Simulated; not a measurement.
Input file:

```
crystal:
  lattice:
    - [4.1095433597, 0.0, 0.0]
    - [0.0, 4.6367095763, 0.0]
    - [0.0, 0.0, 3.1321309203]
  atoms:
    - { symbol: Sn, position: [0.5, 0.5, 0.5] }
    - { symbol: Sn, position: [0.0, 0.0, 0.0] }
    - { symbol: O, position: [0.3059920358, 0.3061675029, 0.0] }
    - { symbol: O, position: [0.8059920358, 0.1938324971, 0.5] }
    - { symbol: O, position: [0.1940079642, 0.8061675029, 0.5] }
    - { symbol: O, position: [0.6940079642, 0.6938324971, 0.0] }
basis:
  ecutwfc: 520.0
kpoints:
  mp_grid: { grid: [6, 6, 10] }
hamiltonian:
  xc: lda
  pseudopotentials: { kind: paw, paw: { folder: soft_1 } }
scf:
  occupations: { method: gaussian, width: 0.05 }
output:
  forces: true
  stress: true
  eigenvalues: true
  write_density: true
  write_potential: true
  elf: true
  volumetric_format: npy
relax:
  adjacent_minimum: "off"
  f_tol: 0.01
  max_steps: 30
```

Launched as:

```sh
dft run input.yaml --threads 2 --pin off --max-ram 4096MiB --backend cpu --events-out ev --progress --plain --runs-dir out
```

Below, planes, directions and counts refer to the conventional cell (a = 4.11 Å, b = 4.64 Å, c = 3.13 Å, α = 90.00°, β = 90.00°, γ = 90.00°).

The fields are those of the run's last geometry, not of the input's.

Space group Pnnm; a point of a scan over the structure, not its minimum; a cell that goes back to a database of computed crystals (as listed there, or changed since), not necessarily the ambient phase; computed pressure about 43 GPa in this cell; PAW files of the earlier set (soft_1).

These are results of DFT LDA, scalar-relativistic, plane waves, PAW, not measurements.

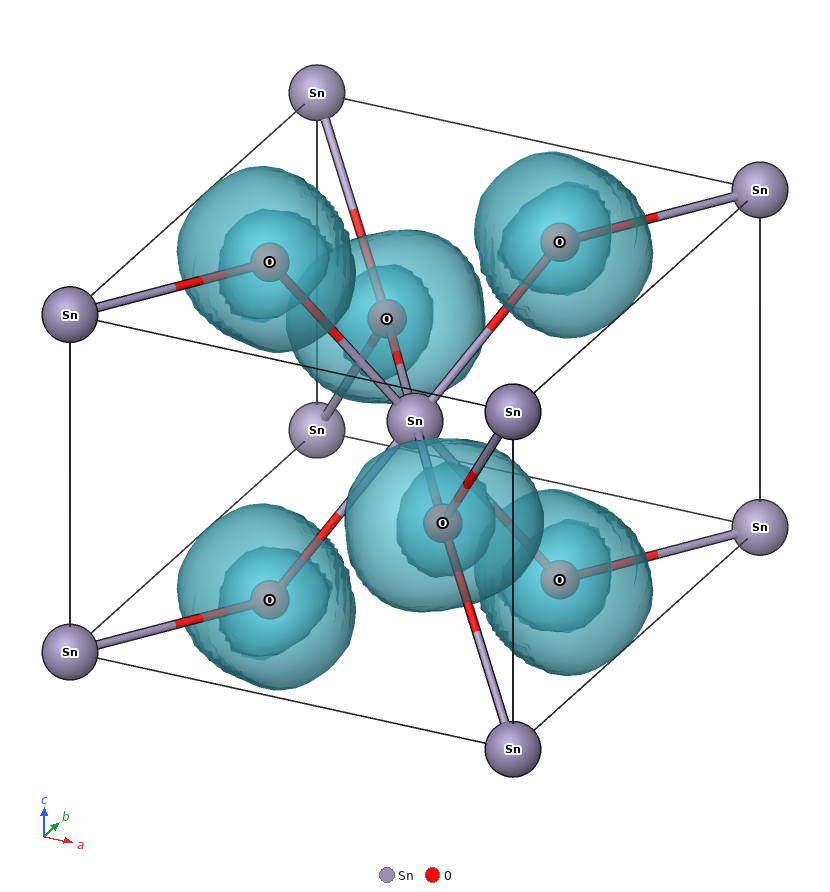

SnO₂. Isosurface of the electron localisation function at 0.75 (cyan), seen at an oblique angle. Only the valence region is drawn (cores and ρ < 0.01 e/Å³ removed). Sticks mark near contacts.

In a PAW calculation such maps are meaningful between the atoms, not at the nuclei.

Q: Where are the electrons localised?

A: The surface consists of four regions wrapped around O (the valence shell of each), counted in one cell of 6 atoms. Regions shared between cells count once.

Values along some short contacts:
Sn–O (1.93 Å): the ELF peaks at about 0.80 in the valence shell of O, 0.6 Å from its nucleus, and is about 0.30 at the midpoint; no shared electron pair shows on this line. Sn–O (1.99 Å): the ELF peaks at about 0.80 in the valence shell of O, 0.6 Å from its nucleus, and is about 0.25 at the midpoint: no shared electron pair shows on this line.

Q: Does the calculation make it a metal, or give it a gap?

A: It is gapped, with a Kohn–Sham gap of 3.0 eV at the computed k-points, an upper bound to the gap of this method.

The LDA relaxation behind this (6 atoms in its input) took 1.7 min of wall time on 2 threads of Arm Neoverse N1, with a peak memory of 0.45 GiB. The host was shared, and the program was a development build.
